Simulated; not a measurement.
System: Be₃N₂, space group R3m (No. 160).

Structure:
```xyz
5
Lattice="1.4175 0.8184 4.8523 -1.4175 0.8184 4.8523 0.0000 -1.6368 4.8523" Properties=species:S:1:pos:R:3 pbc="T T T"
Be    0.0000    0.0000   12.5032
Be    0.0000    0.0000    4.6240
Be    0.0000    0.0000    1.2940
N     0.0000    0.0000    2.9723
N     0.0000    0.0000   10.3131
```

Method: harmonic phonon frequencies at the zone centre with atoms at rest in the given cell, without the long-range term of polar modes, the three translations left out, imaginary frequencies are negative; plane waves with PAW datasets, Γ-centred k mesh. Level: PBEsol, no spin polarisation.

wave cutoff 420 eV; k mesh 9×9×9; occupations fixed; pressure 0 GPa; phonon method linear response.

Describe the result: the zone-centre optical phonon frequencies (the three acoustic modes are left out).

No frequency is imaginary, so the structure is stable to these displacements (zone-boundary modes weren't tested here). The highest mode lies at 938.2 cm⁻¹ (without the field of polar modes). The optical modes lie at 354.8 (×2), 401.6, 471.3 (×2), 595.5 (×2), 705.1, 840.6, 927.9, 938.2 (×2) cm⁻¹.

```
frequency (cm⁻¹)
           354.8
           354.8
           401.6
           471.3
           471.3
           595.5
           595.5
           705.1
           840.6
           927.9
           938.2
           938.2
```

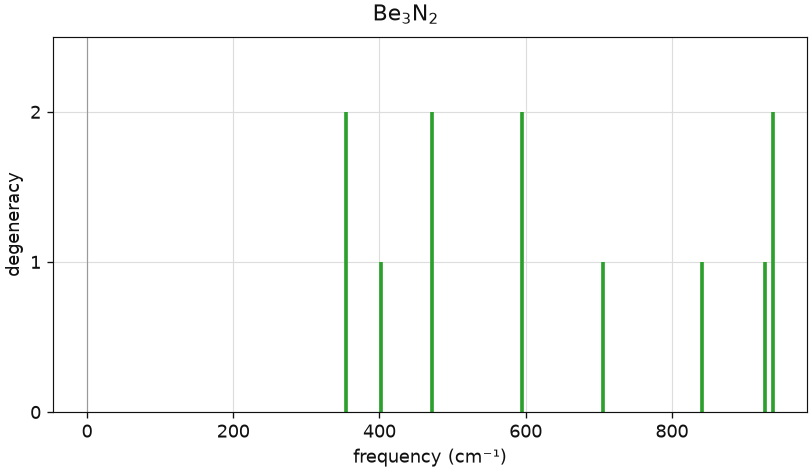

Keep in mind: odd k mesh can miss points on the zone edge.

The PBEsol phonon run behind this took 3.2 min (wall time) on one thread (processor not recorded). The program was a development build.
